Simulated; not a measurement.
## What a change does: single-point calculation on CrSe2

System: CrSe2 (P-3m1, 6 atoms in the cell).
Method of the first run: DFT PBE+D3(BJ), scalar-relativistic, plane waves, PAW, spin-polarised.

The structure derives from a Materials Project entry. Text and figures count atoms from 1; the logs count them from 0 in places.

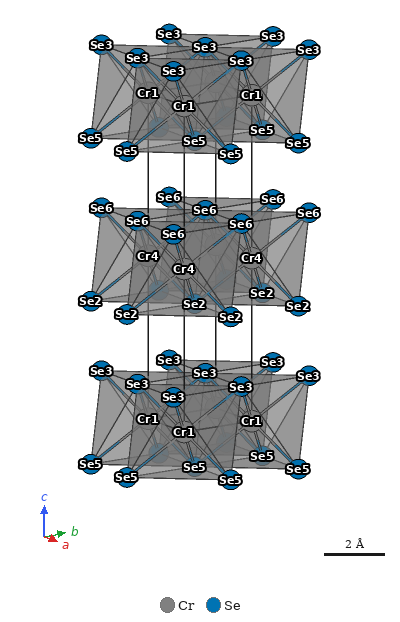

The input geometry (polyhedral view of the cell of the calculation, seen slightly off an axis; polyhedra are completed across the faces of the cell; atoms are numbered from 1 in the order of the input).

### The input, the first run
```yaml
crystal:
  lattice:
    - [3.5139466953, 0.0, 0.0]
    - [-1.7569733477, 3.0431671057, 0.0]
    - [0.0, 0.0, 10.9712126245]
  atoms:
    - { symbol: Cr, position: [0.0, 0.0, 0.0], spin: 2.0 }
    - { symbol: Se, position: [0.6666666667, 0.3333333333, 0.3690869789] }
    - { symbol: Se, position: [0.3333333333, 0.6666666667, 0.1309130211] }
    - { symbol: Cr, position: [0.0, 0.0, 0.5], spin: -2.0 }
    - { symbol: Se, position: [0.6666666667, 0.3333333333, 0.8690869789] }
    - { symbol: Se, position: [0.3333333333, 0.6666666667, 0.6309130211] }
basis:
  ecutwfc: 420
  ecutrho_ratio: 4
kpoints:
  mp_grid: { grid: [8, 8, 4] }
hamiltonian:
  xc: pbe
  dispersion: d3bj
scf:
  occupations: { method: gaussian, width: 0.05 }
  lower_state_search: "off"
output:
  forces: true
  stress: true
  eigenvalues: true
  populations: true
magnetization:
  spin_polarized: true
```

Launched with:
```bash
dft run input.yaml --threads 2 --pin off --max-ram 5120MiB --backend cpu --events-out ev --progress --plain --runs-dir out
```

Hardware: 2 threads of Intel Xeon @ 2.50GHz (Skylake/Cascade Lake), 189 GiB of memory available, shared host.

### Output, shortened to warnings, some set-up lines, iterations and results (the first run)
```
WARN: dispersion: an atom stands within reach of a switch of its C6 between two reference coordination numbers of its element: through that C6 alone, e_disp changes by 0.025 eV or more while the distances to its neighbours run over a stretch of 0.05 Å that contains this geometry (sites counted from 0 in the run's list of atoms or, in a supercell that it derives, in that cell's: here a list of 6) …
Basis set: ecut = 420 eV, 2251 PW (Γ), exchange–correlation on 48×48×150 points (8 copies of the dense FFT grid, shifted against one another)
Symmetry: 12 space group operations
k-points: 35 of 256
Initial density: superposition of atomic densities (chi_scale 0.1, normalization cell, long waves kept (reshape's long-wave potential 0.04 eV rms))
[...]
SCF iter   1: F=—  HF=-28637.721605 eV  |F-HF|=—  |Δ(HF+E_count)|=         —  Δρ=2.81e-2 (↑2.81e-2 ↓2.81e-2)  dr2=4.08e0  dr2_m=2.36e-1  M=0.000 μB ∫|m|=4.978 μB  β_m=1.00  …
SCF iter   2: F=—  HF=-28637.733960 eV  |F-HF|=—  |Δ(HF+E_count)|=   1.24e-2  Δρ=1.86e-2 (↑1.86e-2 ↓1.86e-2)  dr2=3.06e0  dr2_m=9.99e-2  M=-0.000 μB ∫|m|=5.644 μB  β_m=1.00  …
SCF iter   3: F=—  HF=-28637.423305 eV  |F-HF|=—  |Δ(HF+E_count)|=   3.11e-1  Δρ=1.22e-2 (↑1.22e-2 ↓1.22e-2)  dr2=1.43e0  dr2_m=6.50e-3  M=0.000 μB ∫|m|=5.857 μB  β_m=1.00  …
SCF iter   4: F=—  HF=-28637.113170 eV  |F-HF|=—  |Δ(HF+E_count)|=   3.10e-1  Δρ=4.54e-3 (↑4.52e-3 ↓4.54e-3)  dr2=8.96e-2  dr2_m=9.87e-3  M=-0.000 μB ∫|m|=6.041 μB  β_m=1.00  …
SCF iter   5: F=—  HF=-28637.154823 eV  |F-HF|=—  |Δ(HF+E_count)|=   4.17e-2  Δρ=3.55e-3 (↑3.55e-3 ↓3.45e-3)  dr2=6.53e-2  dr2_m=3.69e-3  M=0.001 μB ∫|m|=6.156 μB  β_m=1.00  …
[... 7 lines ...]
SCF iter  13: F=—  HF=-28637.232495 eV  |F-HF|=—  |Δ(HF+E_count)|=   2.14e-6  Δρ=4.38e-5 (↑4.18e-5 ↓4.38e-5)  dr2=1.59e-5  dr2_m=1.97e-7  M=-0.000 μB ∫|m|=6.248 μB  β_m=0.78  …
SCF iter  14: F=—  HF=-28637.232503 eV  |F-HF|=—  |Δ(HF+E_count)|=   7.52e-6  Δρ=1.29e-5 (↑1.19e-5 ↓1.29e-5)  dr2=1.71e-6  dr2_m=9.37e-9  M=0.000 μB ∫|m|=6.248 μB  β_m=0.89  …
SCF iter  15: F=—  HF=-28637.232504 eV  |F-HF|=—  |Δ(HF+E_count)|=   9.99e-7  Δρ=7.74e-6 (↑7.74e-6 ↓5.33e-6)  dr2=1.97e-7  dr2_m=1.62e-8  M=-0.000 μB ∫|m|=6.248 μB  β_m=0.94  …
SCF iter  16: F=-28637.232503 eV  HF=-28637.232504 eV  |F-HF|=5.80e-8  |Δ(HF+E_count)|=   1.40e-8  Δρ=3.16e-6 (↑3.04e-6 ↓3.16e-6)  dr2=6.46e-8  dr2_m=6.82e-10  M=-0.000 μB …
SCF 1 converged in 16 iterations: F = -28637.232503 eV  dr2 = 6.46e-8
SCF converged after 16 iterations
Magnetization: -0.0000 μB (46.0000 up, 46.0000 down)
Absolute magnetization: 6.2154 μB (∫|ρ↑−ρ↓|, with the PAW one-centre terms)
Spin contamination: 2.7075 ħ² per cell (⟨S²⟩ above its minimum at these occupations)
Per-site moments (μB) at R_I (Å): [(2.436835113172979, 1.0253612622064336), (0.13702333876052486, 1.0253612622064336), (-0.13702339472677555, 1.0253612622064336), (-2.4368379317870663, 1.0253612622064336), (-0.13702339472677552, 1.0253612622064336), (0.1370233387605251, 1.0253612622064336)]
Free energy (F): -28637.232503 eV
Harris-Foulkes:  -28637.232504 eV  (|F-HF|=5.80e-8)
Internal energy: -28637.230506 eV  (E = F + TS)
E sigma→0 (E₀):  -28637.231505 eV
Entropy (-TS):   -0.001997 eV (-0.333 meV/atom)
Fermi energy:    10.686272 eV
--- Per-component energies (eV) ---
  E_band       = -1882.743557
  E_kinetic    = 1157.633087
  E_local      = -12457.501401  (includes V_loc(G=0)·N_el)
  E_nonlocal   = -2218.463443
  E_hartree    = 5996.121347
  E_xc         = -694.969979
  E_vxc        = -747.413717  (∫ρ·V_xc dr)
  E_paw        = -10039.786969  (= ΣΔE_a)
  E_vpaw       = 390.776133  (= ΣTr[D̂ρ^β])
  E_aug_tail   = -0.001567  (compensation charges beyond the density's cutoff)
  E_ewald      = -10377.439184
  E_disp       = -2.822398  (pairwise vdW)
  E_smearing   = -0.001997  (= −TS)
  E_closure    = 0.000000  (closes the sum)
  Σ components = -28637.232503   (vs F -28637.232503, Δ=0.00e0)
--- Forces (eV/Å), atoms counted from 1 ---
  atom   1  Cr     0.00000000     0.00000000     0.00000000
  atom   2  Se    -0.00000000     0.00000000     0.03460450
  atom   3  Se     0.00000000    -0.00000000    -0.03460090
  atom   4  Cr    -0.00000000    -0.00000000     0.00000000
  atom   5  Se    -0.00000000     0.00000000     0.03460090
  atom   6  Se     0.00000000    -0.00000000    -0.03460450
  max |Σ_I F_I| component: 2.31e-18 eV/Å
--- Stress (GPa, compression-positive) ---
        0.510792      -0.000000       0.000000
       -0.000000       0.510792      -0.000000
       -0.000000      -0.000000      -0.051827
  P = ⅓ Tr σ = 0.3233 GPa (3.233 kbar)
--- Löwdin populations: 6 sites ---
  site symbol       q [e]    m [muB]
     0     Cr     13.4408     2.7415
     1     Se     16.2005     0.2213
     2     Se     16.2005    -0.2213
     3     Cr     13.4408    -2.7415
     4     Se     16.2005    -0.2213
     5     Se     16.2005     0.2213
  spilling = 0.003441 (of n_electrons = 92.000000)
```

For the second run the input was changed thus:
```diff
-    - { symbol: Cr, position: [0.0, 0.0, 0.5], spin: -2.0 }
+    - { symbol: Cr, position: [0.0, 0.0, 0.5], spin: 2.0 }
```

Predict how the results change.

With the same functional and potentials, the second run lies 8.4 meV per atom lower. The net moment of the cell goes from 0.00 to 4.35 μB. The pressure goes from 0.32 to −0.04 GPa. The largest force goes from 0.035 to 0.005 eV/Å. The SCF takes 17 iterations against 16.

### Output, shortened to warnings, some set-up lines, iterations and results (the second run)
```
WARN: dispersion: an atom stands within reach of a switch of its C6 between two reference coordination numbers of its element: through that C6 alone, e_disp changes by 0.025 eV or more while the distances to its neighbours run over a stretch of 0.05 Å that contains this geometry (sites counted from 0 in the run's list of atoms or, in a supercell that it derives, in that cell's: here a list of 6) …
Basis set: ecut = 420 eV, 2251 PW (Γ), exchange–correlation on 48×48×150 points (8 copies of the dense FFT grid, shifted against one another)
Symmetry: 24 space group operations
k-points: 35 of 256
Initial density: superposition of atomic densities (chi_scale 0.1, normalization cell, long waves kept (reshape's long-wave potential 0.04 eV rms))
[...]
SCF iter   1: F=—  HF=-28637.772339 eV  |F-HF|=—  |Δ(HF+E_count)|=         —  Δρ=2.90e-2 (↑2.79e-2 ↓2.90e-2)  dr2=4.08e0  dr2_m=2.50e-1  M=4.256 μB ∫|m|=5.018 μB  β_m=1.00  …
SCF iter   2: F=—  HF=-28637.787694 eV  |F-HF|=—  |Δ(HF+E_count)|=   1.54e-2  Δρ=1.83e-2 (↑1.80e-2 ↓1.83e-2)  dr2=3.01e0  dr2_m=8.01e-2  M=4.372 μB ∫|m|=5.678 μB  β_m=1.00  …
SCF iter   3: F=—  HF=-28637.452118 eV  |F-HF|=—  |Δ(HF+E_count)|=   3.36e-1  Δρ=1.21e-2 (↑1.15e-2 ↓1.21e-2)  dr2=1.28e0  dr2_m=4.76e-3  M=4.319 μB ∫|m|=5.900 μB  β_m=1.00  …
SCF iter   4: F=—  HF=-28637.176055 eV  |F-HF|=—  |Δ(HF+E_count)|=   2.76e-1  Δρ=4.51e-3 (↑4.36e-3 ↓4.51e-3)  dr2=8.78e-2  dr2_m=9.73e-3  M=4.304 μB ∫|m|=6.098 μB  β_m=1.00  …
SCF iter   5: F=—  HF=-28637.212091 eV  |F-HF|=—  |Δ(HF+E_count)|=   3.60e-2  Δρ=3.44e-3 (↑3.44e-3 ↓1.76e-3)  dr2=3.93e-2  dr2_m=2.26e-3  M=4.322 μB ∫|m|=6.199 μB  β_m=1.00  …
[... 8 lines ...]
SCF iter  14: F=—  HF=-28637.282729 eV  |F-HF|=—  |Δ(HF+E_count)|=   6.31e-6  Δρ=1.75e-5 (↑1.75e-5 ↓1.68e-5)  dr2=1.79e-6  dr2_m=4.10e-8  M=4.354 μB ∫|m|=6.282 μB  β_m=0.86  …
SCF iter  15: F=—  HF=-28637.282729 eV  |F-HF|=—  |Δ(HF+E_count)|=   8.22e-7  Δρ=6.39e-6 (↑6.39e-6 ↓4.25e-6)  dr2=2.18e-7  dr2_m=4.24e-9  M=4.354 μB ∫|m|=6.283 μB  β_m=0.93  …
SCF iter  16: F=—  HF=-28637.282730 eV  |F-HF|=—  |Δ(HF+E_count)|=   1.54e-7  Δρ=7.04e-6 (↑7.04e-6 ↓3.75e-6)  dr2=2.03e-7  dr2_m=3.83e-9  M=4.354 μB ∫|m|=6.283 μB  β_m=0.90  …
SCF iter  17: F=-28637.282730 eV  HF=-28637.282730 eV  |F-HF|=1.09e-9  |Δ(HF+E_count)|=   2.98e-9  Δρ=1.05e-6 (↑1.05e-6 ↓3.61e-7)  dr2=2.58e-9  dr2_m=2.27e-10  M=4.354 μB …
SCF 1 converged in 17 iterations: F = -28637.282730 eV  dr2 = 2.58e-9
SCF converged after 17 iterations
Magnetization: 4.3542 μB (48.1771 up, 43.8229 down)
Absolute magnetization: 6.2371 μB (∫|ρ↑−ρ↓|, with the PAW one-centre terms)
Spin contamination: 0.4956 ħ² per cell (⟨S²⟩ above its minimum at these occupations)
Per-site moments (μB) at R_I (Å): [(2.3929243240167555, 1.0253612622064336), (-0.17186222895895492, 1.0253612622064336), (-0.17186222895895534, 1.0253612622064336), (2.3929243240167555, 1.0253612622064336), (-0.1718622289589548, 1.0253612622064336), (-0.17186222895895548, 1.0253612622064336)]
Free energy (F): -28637.282730 eV
Harris-Foulkes:  -28637.282730 eV  (|F-HF|=1.09e-9)
Internal energy: -28637.277911 eV  (E = F + TS)
E sigma→0 (E₀):  -28637.280320 eV
Entropy (-TS):   -0.004818 eV (-0.803 meV/atom)
Fermi energy:    10.688843 eV
--- Per-component energies (eV) ---
  E_band       = -1883.337492
  E_kinetic    = 1157.499924
  E_local      = -12456.778767  (includes V_loc(G=0)·N_el)
  E_nonlocal   = -2218.653377
  E_hartree    = 5995.527096
  E_xc         = -694.928480
  E_vxc        = -747.360231  (∫ρ·V_xc dr)
  E_paw        = -10039.681159  (= ΣΔE_a)
  E_vpaw       = 390.901460  (= ΣTr[D̂ρ^β])
  E_aug_tail   = -0.001567  (compensation charges beyond the density's cutoff)
  E_ewald      = -10377.439184
  E_disp       = -2.822398  (pairwise vdW)
  E_smearing   = -0.004818  (= −TS)
  E_closure    = 0.000000  (closes the sum)
  Σ components = -28637.282730   (vs F -28637.282730, Δ=0.00e0)
--- Forces (eV/Å), atoms counted from 1 ---
  atom   1  Cr    -0.00000000     0.00000000     0.00000000
  atom   2  Se    -0.00000000     0.00000000    -0.00526292
  atom   3  Se     0.00000000    -0.00000000     0.00526292
  atom   4  Cr    -0.00000000    -0.00000000     0.00000000
  atom   5  Se    -0.00000000     0.00000000    -0.00526292
  atom   6  Se     0.00000000    -0.00000000     0.00526292
  max |Σ_I F_I| component: 5.78e-18 eV/Å
--- Stress (GPa, compression-positive) ---
       -0.177548      -0.000000      -0.000000
       -0.000000      -0.177548      -0.000000
       -0.000000      -0.000000       0.228453
  P = ⅓ Tr σ = -0.0422 GPa (-0.422 kbar)
--- Löwdin populations: 6 sites ---
  site symbol       q [e]    m [muB]
     0     Cr     13.4468     2.6944
     1     Se     16.1985    -0.2673
     2     Se     16.1985    -0.2673
     3     Cr     13.4468     2.6944
     4     Se     16.1985    -0.2673
     5     Se     16.1985    -0.2673
  spilling = 0.003396 (of n_electrons = 92.000000)
```

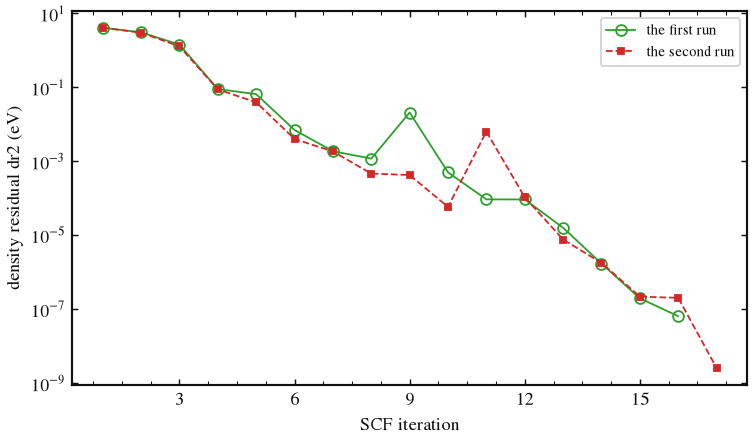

Convergence of the two runs: density residual dr2 against the SCF iteration. The first run takes 16 iterations in all, and the second run takes 17.

### The two runs side by side

```csv
quantity,the first run,the second run
outcome,converged,converged
free energy per atom (eV),−4772.8721,−4772.8805
"energy per atom, smearing taken to zero (eV)",−4772.8719,−4772.8801
gap on the mesh (eV),0.00,0.00
net moment of the cell (μB),0.00,4.35
absolute moment of the cell (μB),6.22,6.24
pressure (GPa),0.32,−0.04
largest force (eV/Å),0.035,0.005
SCF iterations,16,17
irreducible k-points,35,35
plane waves at Γ,2251,2251
wall time (shared host),2.1 min,2.1 min
```
